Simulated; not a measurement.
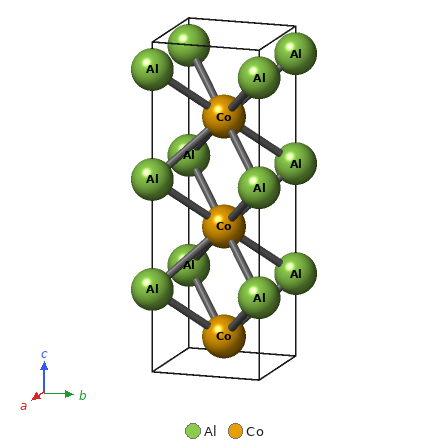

System: AlCo, space group Pm-3m (No. 221). The picture shows the cell.

The given structure:
```yaml
crystal:
  lattice:
    - [0.00000, -2.82259, 0.00000]
    - [0.00000, 0.00000, -2.82259]
    - [8.46776, 0.00000, 0.00000]
  atoms:
    - { symbol: Al, position: [0.00000, 0.00000, 0.24998] }
    - { symbol: Al, position: [0.00000, 0.00000, 0.58332] }
    - { symbol: Al, position: [0.00000, 0.00000, 0.91665] }
    - { symbol: Co, position: [0.50000, 0.50000, 0.08332] }
    - { symbol: Co, position: [0.50000, 0.50000, 0.41665] }
    - { symbol: Co, position: [0.50000, 0.50000, 0.74998] }
```

Computed with an electronic-structure code: rigid slide of a crystal across a plane by tilting cell vector c, one fault a cell, unrelaxed, by plane-wave density functional theory with PAW datasets, free energies less that of the undisturbed cell; scalar-relativistic. Level: PBEsol, no spin polarisation.

wave cutoff 420 eV; k mesh 21×21×7; occupations Gaussian; smearing width 0.15 eV; k shift (0, 0, 0) (mesh steps); start relaxed; height of the cut 0 (fraction of cell vector c); slip vector (1, 0) (multiples of cell vectors a and b).

The points at slip 0.6, 0.7, 0.8 and 0.9 follow from computed ones by symmetry.

Predict the fault energy and shear traction against slip. The slip takes the values 0.0, 0.1, 0.2, 0.3, 0.4, 0.5, 0.6, 0.7, 0.8, 0.9.

The highest fault energy among the points, a lower bound to the barrier to rigid slip along this vector, is 4580 mJ/m² at slip 0.5; no local minimum, hence no metastable fault, shows among the points. The shear traction goes from 0 GPa at slip 0.0 to −26 GPa at 0.9, not monotonically, with a high of 51 GPa at 0.3 and a low of −51 GPa at 0.7. The spacing at cut is 1.41 Å.

| slip (fraction of the slip vector) | fault energy (mJ/m²) | shear traction (GPa) |
| --- | --- | --- |
| 0.0 | 0.0 | 0 |
| 0.1 | 365.9 | 26 |
| 0.2 | 1391.3 | 46 |
| 0.3 | 2802.4 | 51 |
| 0.4 | 4069.0 | 35 |
| 0.5 | 4583.7 | 0 |
| 0.6 | 4069.0 | −35 |
| 0.7 | 2802.4 | −51 |
| 0.8 | 1391.3 | −46 |
| 0.9 | 365.9 | −26 |

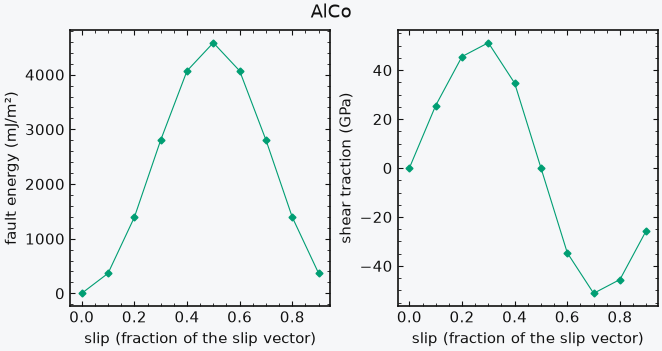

Limits of the calculation: no spin polarisation, a magnetic state may lie lower.

Run times: 6 of the runs behind this (PBEsol single point; inputs of 6 atoms) needed 28 s to 2.7 min of wall time each (median 2.4 min), on 2 threads of Arm Neoverse N1. Launch command: `dft run input.yaml --threads 2 --pin off --max-ram 5120MiB --backend cpu --events-out ev --progress --plain --runs-dir out`. The hosts were shared with other jobs. The program was a development build.
